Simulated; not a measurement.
Take the following structure.

```yaml
crystal:
  lattice:
    - [3.86563, 0.00000, 0.00000]
    - [0.00000, 3.86563, 0.00000]
    - [0.00000, 0.00000, 3.86563]
  atoms:
    - { symbol: Hf, position: [0.00000, 0.00000, 0.00000] }
    - { symbol: Rh, position: [0.00000, 0.50000, 0.50000] }
    - { symbol: Rh, position: [0.50000, 0.00000, 0.50000] }
    - { symbol: Rh, position: [0.50000, 0.50000, 0.00000] }
```

Characterise the structure given above.

Answer. Composition: HfRh₃. Its lattice is primitive cubic, its space group Pm-3m (No. 221). This arrangement goes by the name Cu₃Au (L1₂) type. Counting shared atoms by their share gives 1 Hf, 3 Rh, or 4 atoms. Each Hf atom is coordinated by twelve Rh in a cuboctahedral arrangement at 2.73 Å. Rh is coordinated by eight Rh and four Hf in a cuboctahedral arrangement (2.73 Å to Rh, 2.73 Å to Hf). The bonds build a three-dimensional framework.

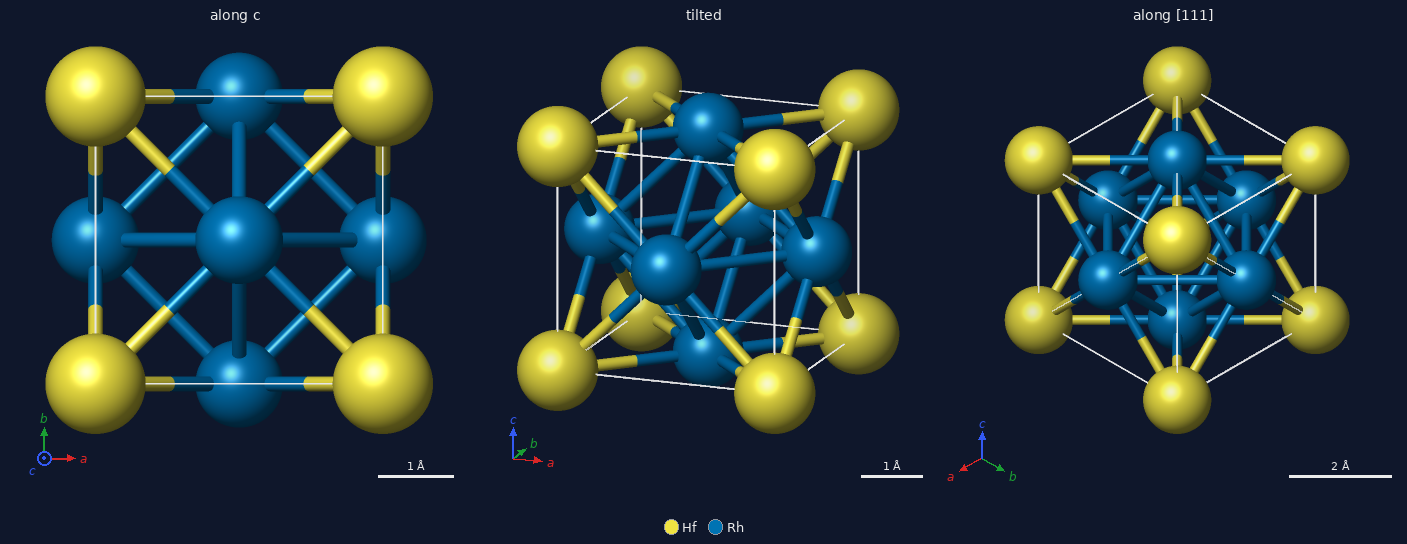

View along the c axis, slightly off an axis and along [111], drawn as a ball-and-stick model. One conventional unit cell is outlined, and atoms on its boundary appear in each equivalent place.

The cell started as a structure based on an entry of the Crystallography Open Database. The cell was then strained or its atoms displaced on purpose. A calculation with the program used it as input.

At this level of theory the cell isn't at rest (compressed, at 16 GPa), so its distances can differ from those at equilibrium, the more so the softer the solid.

Time and hardware: the PBE single point behind this (4 atoms in its input) needed 33 s of wall time on one thread of Intel Xeon at 2.5 GHz (Skylake/Cascade Lake), with a peak memory of 0.47 GiB. The command was `dft run input.yaml --threads 1 --pin off --max-ram 2560MiB --backend cpu --events-out ev --progress --plain --runs-dir out`. The host was shared with other jobs. The program was a development build.
